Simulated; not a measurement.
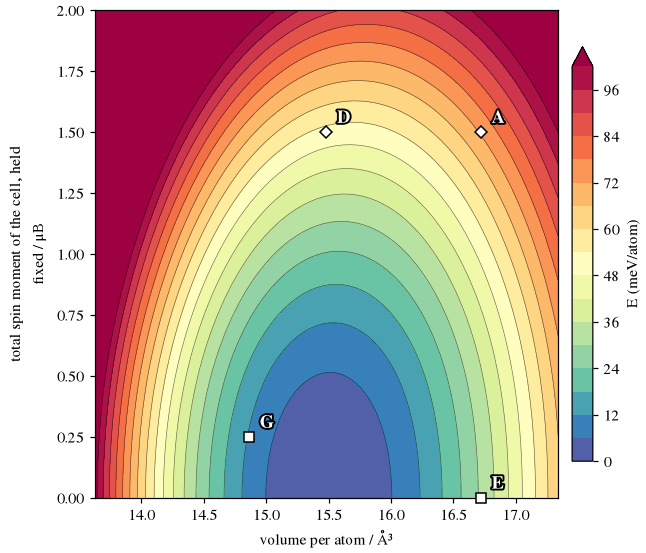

NiSe (P6_3/mmc, No. 194; 4 atoms in the cell). 
- The energy is mapped over volume and a fixed ferromagnetic moment.
- The first coordinate is: volume per atom; the second: total spin moment of the cell, held fixed.
- Nothing is relaxed (shape and fractional coordinates fixed).
- The grid has 7 × 9 points.
- Points are written as (first, second).
- Energies are in meV/atom, from the lowest grid point.
- The moment is held fixed and parallel; antiferromagnetic orders weren't tried.
- Theory: DFT PBE, scalar-relativistic, plane waves, PAW. Settings: cutoff 520 eV, k-mesh 15×15×8 in the order of the run's cell vectors, gaussian smearing 0.15 eV.

Drawn: filled contours, one colour for all values above the top of the scale, lettered points. Between grid points the surface is interpolated.

Question: Is D the lowest point of the computed grid?

Answer: No. D lies 52 meV/atom above the lowest grid point, which is at (15.48 Å³, 0.00 μB).

Question: Rank the lettered points by energy, lowest first.

Answer: G (11 meV/atom), E (31 meV/atom), D (52 meV/atom), A (73 meV/atom).

The run behind this (4 atoms in its input) took 20 min (wall time) on 4 threads of Arm Neoverse V1. The command was `dft run input.yaml --threads 4 --pin off --max-ram 8192MiB --backend cpu --events-out ev --progress --plain --runs-dir out`. The host was shared with other jobs. The program was a development build.
